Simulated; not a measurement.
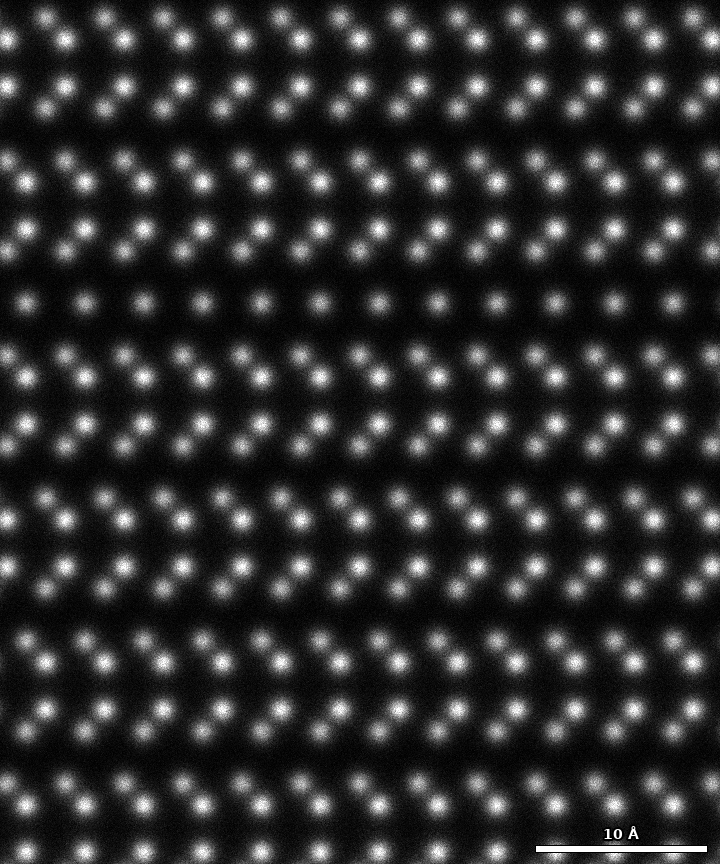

iDPC-like image of InSe (R3m, No. 160) along [100]. Simulated as the projected potential of neutral atoms (B = 0.5 Å²) blurred by a 0.73 Å probe, the thin-sample limit of integrated differential phase contrast. Shot noise was added.

One planar defect was built into the perfect crystal by geometry alone, without relaxation. Host structure: a calculation's input that goes back to an entry of the Crystallography Open Database (an earlier step may have relaxed or displaced it).

**Where does the periodic pattern break, and how?**

A twin boundary runs horizontally about 18 Å below the top edge. The part above it is the mirror image of the part below, so slanted rows of columns change direction there; the row on the boundary belongs to both.

Time and hardware: the PBEsol single point behind this (4 atoms in its input) took 1.9 min of wall time on 4 threads (processor not recorded). The program was a development build.
